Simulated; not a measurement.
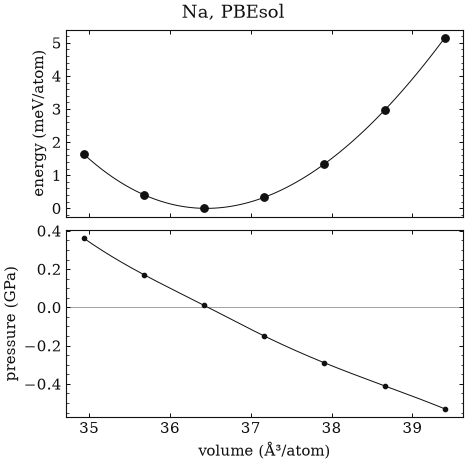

Plotted: energy and pressure against volume for Na, space group P6_3/mmc (No. 194).

Cell as given: a = 3.700 Å, b = 3.700 Å, c = 12.537 Å, α = 90.00°, β = 90.00°, γ = 120.00°; 4 atoms.

Computed with an electronic-structure code: plane-wave DFT, no spin polarisation; energies at scaled volumes of the given cell, shape and fractions fixed, counted from the fit's minimum, third-order Birch-Murnaghan fit. Level: PBEsol.

k mesh 8×8×3; occupations Fermi–Dirac; smearing width 0.05 eV; potentials built-in PAW; wave cutoff 420 eV; density cutoff 1680 eV.

Give the fitted equation-of-state parameters.

A third-order Birch–Murnaghan fit gives V0 = 36.45 Å³/atom, B0 = 7.8 GPa and B′ = 3.6.

How does the pressure vary with volume?

It falls from 0.36 GPa at volume 34.94 Å³/atom to −0.53 GPa at 39.40 Å³/atom, and changes sign near 36.47 Å³/atom.

Note: the atomic fractions, and in a volume scan the shape, are frozen while scaling, which makes layered, chain and framework solids too stiff.

A run of the PBEsol equation of state behind this (4 atoms in its input) took 13 s on one thread of Intel Xeon at 2.3 GHz. The host was shared, and the program was a development build.
